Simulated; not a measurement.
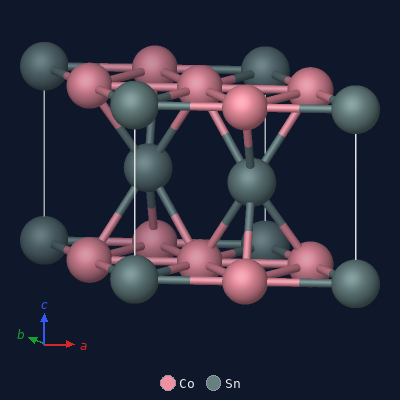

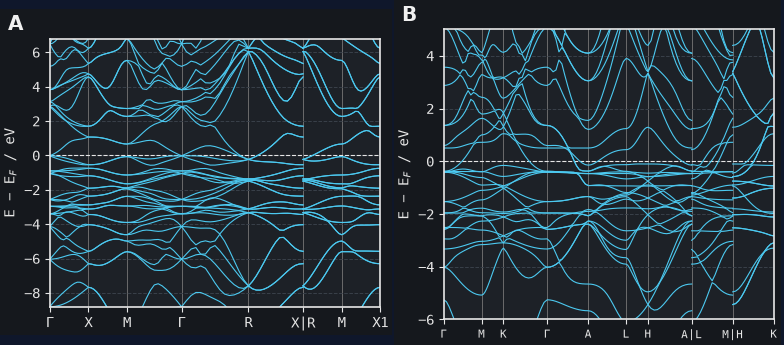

The first picture shows a structure, the second two computed band structures of different materials (energies from the Fermi level, put mid-gap where there is a gap). The structure was calculated with DFT PBEsol, scalar-relativistic, plane waves, PAW, no spin polarisation.

Q: Which plot belongs to the structure shown?

A: B. The structure is CoSn, space group P6/mmm, 6 atoms in the cell, and the calculation gives a metal. The other plot: A is CoSi, space group P2_13, 8 atoms in the cell (r2SCAN, no spin polarisation, metal).

Timing: of two timed runs behind this (inputs of 6 to 8 atoms), the shorter needed 1.7 min of wall time and the longer 2.8 min, on 2 threads of Arm Neoverse V2. The hosts were shared, so the times are rough. The program was a development build.
